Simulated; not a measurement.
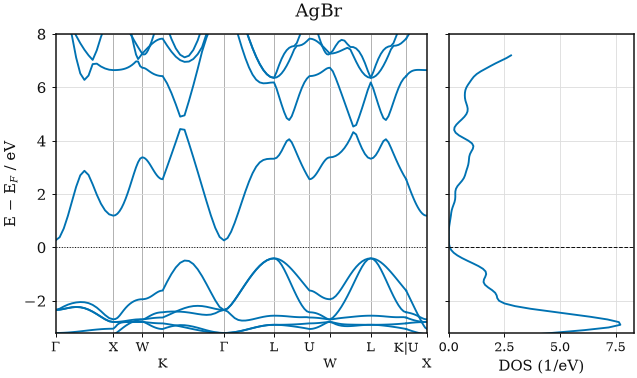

Band structure and density of states. Energies are counted from the Fermi level. The DOS curve is built from the levels of the k mesh with Gaussians 0.55 eV wide, which also blur the band edges; ripples of that width can come from the mesh.

### Which Bravais lattice do the labels of the path belong to?

A face-centred cubic lattice: the path Γ–X–W–K–Γ–L–U–W–L–K|U–X runs through the special points of its Brillouin zone.

This input was run:

```yaml
crystal:
  lattice:
    - [0.0, 2.87015, 2.87015]
    - [2.87015, 0.0, 2.87015]
    - [2.87015, 2.87015, 0.0]
  atoms:
    - { symbol: Ag, position: [0.0, 0.0, 0.0] }
    - { symbol: Br, position: [0.5, 0.5, 0.5] }
hamiltonian:
  xc: pbe
  pseudopotentials: { kind: paw }
kpoints:
  mp_grid: { grid: [8, 8, 8] }
  band_path:
    path:
      - [[0.0, 0.0, 0.0], [0.5, 0.0, 0.5], [0.5, 0.25, 0.75], [0.375, 0.375, 0.75], [0.0, 0.0, 0.0], [0.5, 0.5, 0.5], [0.625, 0.25, 0.625], [0.5, 0.25, 0.75], [0.5, 0.5, 0.5], [0.375, 0.375, 0.75]]
      - [[0.625, 0.25, 0.625], [0.5, 0.0, 0.5]]
    npoints: 14
scf:
  occupations: { method: fermi_dirac, width: 0.05 }
  n_extra_bands: 6
output:
  forces: true
  stress: true
  eigenvalues: true
  fatbands: false
  write_density: true
  write_potential: true
  elf: true
  volumetric_format: npy
```

System: rocksalt AgBr, space group Fm-3m, 2 atoms in the primitive cell.

Computed with an electronic-structure code: PBE, built-in PAW, no spin polarisation, no spin-orbit coupling, 8×8×8 k mesh, 420 eV cutoff, Fermi-Dirac smearing of 0.05 eV.

### Is there a gap? Give its size, its kind and where the band edges lie.

The material is gapped. The gap along this path is 0.67 eV and indirect, from the valence-band top at L to the conduction-band bottom at Γ; the smallest direct gap is 2.61 eV, at Γ.

### How much do the top valence band and the lowest conduction band disperse along the path?

The top valence band spans 2.3 eV and the lowest conduction band 4.2 eV.

### What are the direct gaps at U, L and K?

The direct gaps are 4.17 eV at U, 3.74 eV at L and 4.17 eV at K.

Spin-orbit coupling is left out, which matters for Br. LDA, GGA and most meta-GGA functionals understate gaps.

A run of the PBE band structure behind this (2 atoms in its input) needed 3.6 s of wall time on one thread of Intel Xeon at 2.3 GHz, with a peak memory of 0.35 GiB. Command: `dft run input.yaml --threads 1 --pin off --max-ram 3584MiB --backend cpu --events-out ev --progress --plain --runs-dir out`. The host was shared, and the program was a development build.
